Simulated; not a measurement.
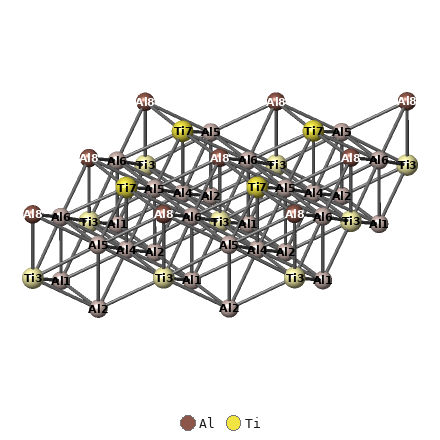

The system is H on a TiAl₃(110) slab cut from the I4/mmm phase, its upper half relaxed before the scan (8 atoms of substrate and one adsorbate in a 1 × 1 cell); the picture shows it without the atoms that are moved over the map. 
- H is moved over the surface cell at a fixed height above a rigid substrate; the origin of the map has the adsorbate above Al8; the height is held at 3.00 Å.
- Places are given modulo a cell vector. The map is drawn in real space over the plane of the surface.
- The scan uses a 6 × 6 grid; 13 points were computed and 23 follow by symmetry.
- Energies are in meV, from the lowest grid point.
- The runs have no spin polarisation, so an open-shell adsorbate far from the surface lies too high. With one adsorbate in each 1 × 1 cell, its nearest image is 5.0 Å away, so neighbouring adsorbates interact. At a fixed height the lowest place need not be the adsorption site.
- These are results of DFT PBE+D3(BJ), scalar-relativistic, plane waves, PAW, not measurements. Settings: cutoff 420 eV, k-mesh 6×6×1, gaussian smearing 0.1 eV, no spin polarisation.

Range: position of H9 along the first surface vector from 0.000 to 0.833; position of H9 along the second surface vector from 0.000 to 0.833.

**What landscape does the calculation give?**

The lowest grid point is at the top site over a surface Ti atom, (3/6, 3/6) of the cell vectors. No other kind of well shows on this grid. The highest grid point, (1/6, 2/6) of the cell vectors [nearest 1 Ti at 3.75 Å and 1 Al at 3.70 Å], lies 333 meV above the lowest. On the interpolated surface the easiest way out of the lowest well to its copy in the next cell or period passes a barrier of about 38 meV. At the lowest point the adsorbate has 1 Ti at 3.06 Å as nearest neighbours, at the highest 1 Ti at 3.75 Å and 1 Al at 3.70 Å.

```
second ↓, first →  0/6  1/6  2/6  3/6  4/6  5/6
              5/6  115   29   96  240  333  274
              4/6  260   96   12   78  235  333
              3/6  326  240   78    0   78  240
              2/6  260  333  235   78   12   96
              1/6  115  274  333  240   96   29
              0/6   38  115  260  326  260  115
```

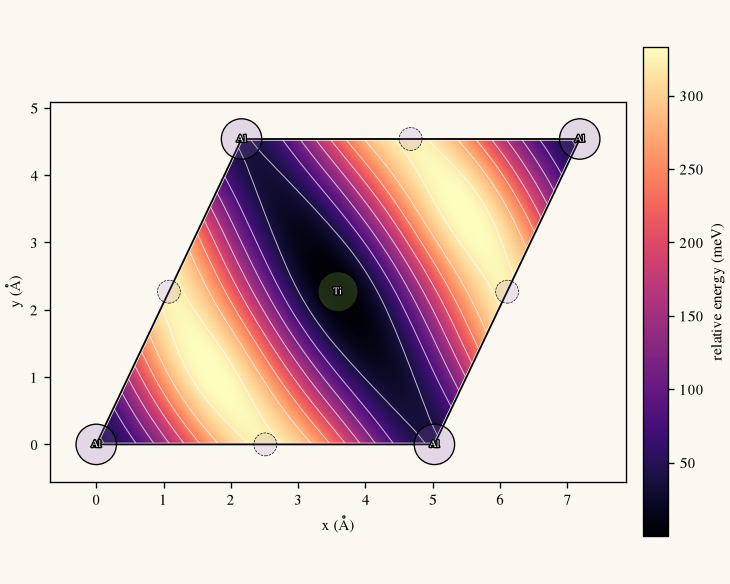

Drawn: a smooth colour map with a few white contour lines, labelled circles for the atoms of the top layer and small ones for the second layer, the outline of one cell of the plane. Between grid points the surface is interpolated.

Time for the 13 points that were run: 6.8 min on 1 thread of Arm Neoverse V2 (shared host).

PAW datasets: the set soft_1.
